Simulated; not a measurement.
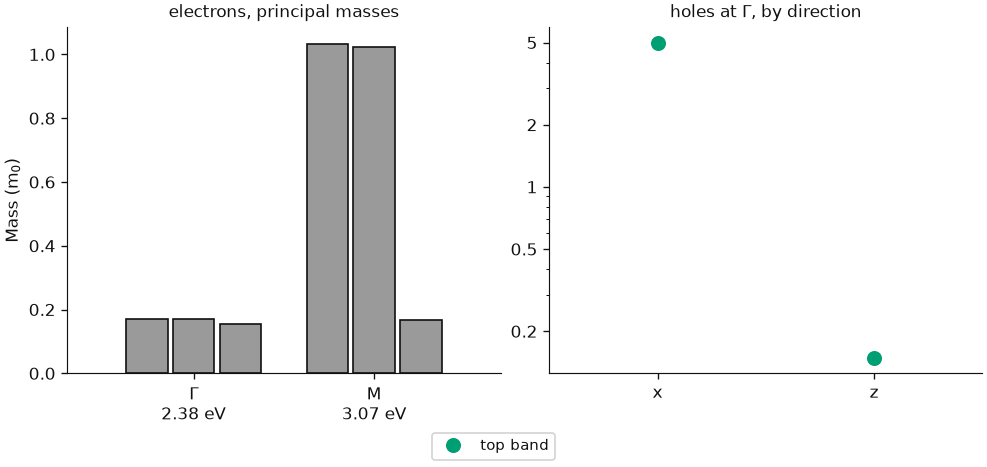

Effective masses at the band extrema of wurtzite MgTe, space group P6_3mc, 4 atoms in the cell, in a cell relaxed beforehand (a = 4.563 Å, c = 7.408 Å (hexagonal axes)), in units of the free-electron mass, from finite differences of the levels. Left, the three principal masses of each conduction valley, with its energy above the valence top; right, the masses of the band at the valence top.

PBEsol, all-electron LAPW, no spin polarisation, no spin-orbit coupling, 6×6×4 k mesh, fixed occupations.

What are the masses of the lowest valley?

Answer. It lies at Γ, 2.38 eV above the valence top, with one mass of 0.155 and two of 0.172. Its 1 equivalent valley gives a density-of-states mass N^(2/3) (m1 m2 m3)^(1/3) = 0.166.

How do the hole masses depend on direction?

Answer. Along x (in the plane) 4.98; along z (along c) 0.149.

Not shown: two further valence bands at Γ, 0.023 eV under the top and a conduction valley off the named points, 2.95 eV above the top. Spin-orbit coupling would mix bands so close.

| valley | energy (eV) | valleys | m1 | m2 | m3 |
| --- | --- | --- | --- | --- | --- |
| Γ | 2.38 | 1 | 0.172 | 0.172 | 0.155 |
| M | 3.07 | 3 | 1.03 | 1.02 | 0.168 |

Spin-orbit coupling is left out, which matters for Te. LDA, GGA and most meta-GGA functionals understate gaps. An understated gap makes light masses too light.

The run behind this (4 atoms in its input) took 52 s of wall time on 2 threads of Arm Neoverse V1, with a peak memory of 0.45 GiB. Command: `dft run input.yaml --threads 2 --pin off --max-ram 6144MiB --backend cpu --events-out ev --progress --plain --runs-dir out`. The host was shared, so the time is rough. The program was a development build.
